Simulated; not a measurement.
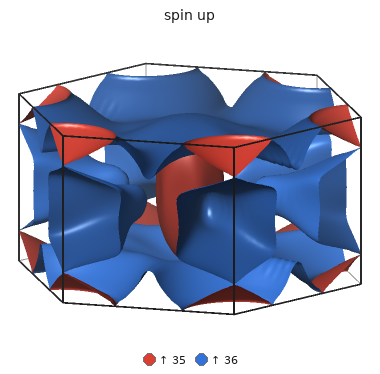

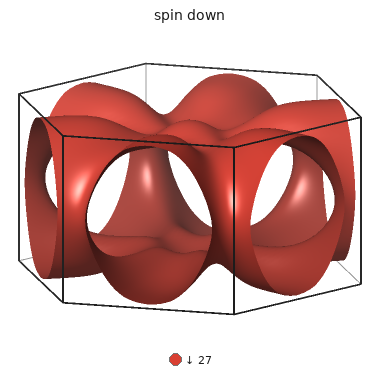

Spin-resolved Fermi surfaces of MnSe in space group P6_3/mmc; the net moment is 8.6 μB per cell, and spin up is the majority channel.

Method: DFT PBEsol, scalar-relativistic, plane waves, PAW; levels and slopes on a dense k mesh at the converged density. Collinear spin polarisation. The levels come from a k mesh of 30×30×18 points. Unrelaxed database geometry (residual pressure −5 GPa). The cell comes from a database of computed structures, not from a measurement.

What is the spin polarisation of the states at the Fermi level?

Answer. Spin up has two and spin down one band crossing, with 1.2 and 0.97 states/eV per cell, so (N↑ − N↓)/(N↑ + N↓) = 0.11.

Without a Hubbard term a metal in such a compound can be an artefact; the real solid may be a magnetic insulator. The run ends with a net moment of 8.6 μB a cell, the order reached from its starting moments, not necessarily the lowest. Spin-orbit coupling is left out; with Se it can split, shift or remove sheets. Necks and pockets thinner than about two mesh steps aren't resolved, so separate pockets may in truth be joined.

The run behind this (4 atoms in its input) took 3.5 min on one thread of Arm Neoverse V2, with a peak memory of 2.1 GiB. Launch command: `dft run input.yaml --threads 1 --pin off --max-ram 3072MiB --backend cpu --events-out ev --progress --plain --runs-dir out`. The host was shared, and the program was a development build.
